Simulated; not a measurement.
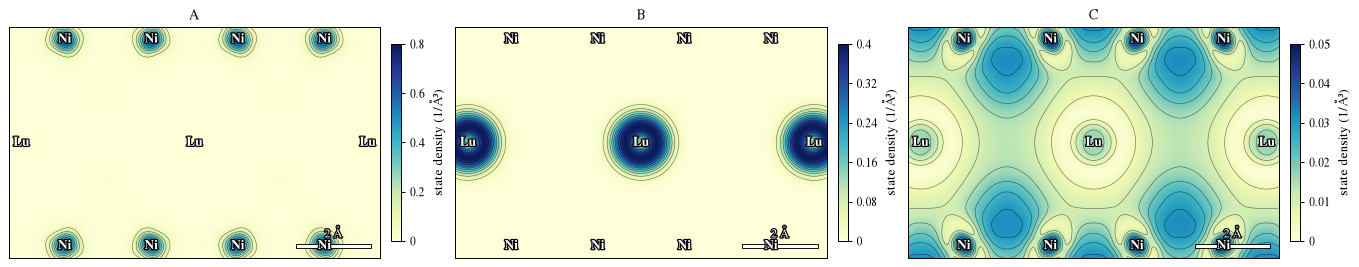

LuNi$_{5}$: densities of the states in three energy windows, on the (011) plane of the conventional cell.

Space group P6/mmm; the calculation finds a residual pressure of about −6 GPa at this fixed cell; spin-polarised. Net moment 1.9 μB in the 6-atom cell of the calculation; other magnetic orders weren't tried. r2SCAN tends to overestimate the moments of metals.

Computed with DFT r2SCAN, scalar-relativistic, plane waves, PAW.

Core electrons are frozen (PAW), so the fields are smoothed inside the atomic spheres.

```
Lu Ni
1.0
     4.83400    0.00000    0.00000
    -2.41700    4.18637    0.00000
     0.00000    0.00000    3.96900
Lu Ni
1 5
Direct
  0.00000 0.00000 0.00000
  0.50000 0.00000 0.50000
  0.50000 0.50000 0.50000
  0.00000 0.50000 0.50000
  0.33333 0.66667 0.00000
  0.66667 0.33333 0.00000
```

> The windows, about the Fermi level, are −27.64 to −27.41 eV, −8.8 to −5.8 eV and −0.25 to +0.25 eV. Which panel shows which?

Panel A: −0.25 to +0.25 eV, the states at the Fermi level, mainly Ni 3d (85 %).
Panel B: −27.64 to −27.41 eV, a separate group of bands (semicore or deep states), mainly Lu 5p (over 95 %).
Panel C: −8.8 to −5.8 eV, the lower third of the occupied valence band, mainly Ni 4s (75 %) and Lu 6s (10 %).
The characters are Löwdin shares on a minimal set of atomic orbitals.

Run time: 2 min on 2 threads of Arm Neoverse N1, with other jobs on the host, peak memory 0.94 GiB.
